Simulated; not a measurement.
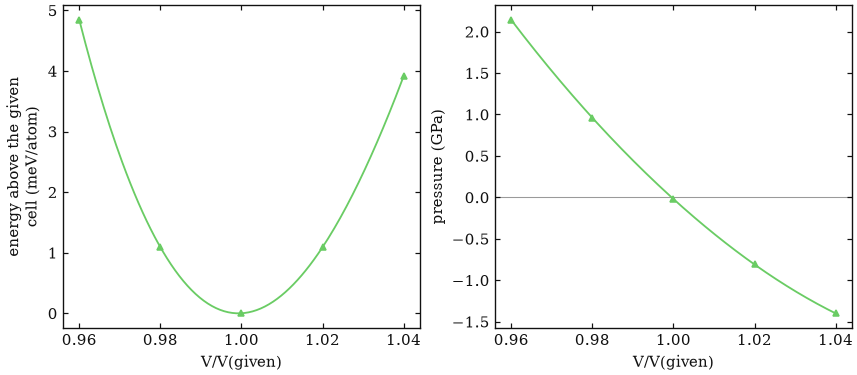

How it was computed, with an electronic-structure code: plane-wave density functional theory, PAW datasets, Gaussian smearing 0.05 eV: equation of state, the given zero-pressure cell scaled in volume with shape and atoms relaxed (as far as symmetry leaves them free). Level: PBE with D3(BJ)-ATM, collinear spin. The state reached is without moments.

exact exchange fraction 0; fraction rule fixed; exchange screening 0 1/Å; wave cutoff 420 eV; k mesh 8×8×4.

Cell as given: a = 3.386 Å, b = 3.386 Å, c = 5.995 Å, α = 90.00°, β = 90.00°, γ = 120.00°; 3 atoms.

Figure. Energy above the given cell and pressure against V/V(given) for TaSeS, space group P3m1 (No. 156).

V(given) is 19.85 Å³/atom.

The energy above the given cell is 4.84 meV/atom at V/V(given) 0.96 and 3.91 meV/atom at 1.04; the lowest computed point is at V/V(given) 1.00 (0.00 meV/atom). The pressure falls from 2.14 GPa at V/V(given) 0.96 to −1.40 GPa at 1.04, and changes sign near 1.00. The bulk modulus is 44 GPa. The gap on the k mesh is 0 eV.

Note: no spin-orbit coupling, which matters for these elements; in some of the runs the starting moments died away.

Timing: 5 of the runs behind this (inputs of 3 atoms) took 13 to 16 s of wall time each (median 16 s), on 4 threads of Arm Neoverse V2. Launch command: `dft run input.yaml --threads 4 --pin off --max-ram 8192MiB --backend cpu --events-out ev --progress --plain --runs-dir out`. The hosts were shared, and the program was a development build.
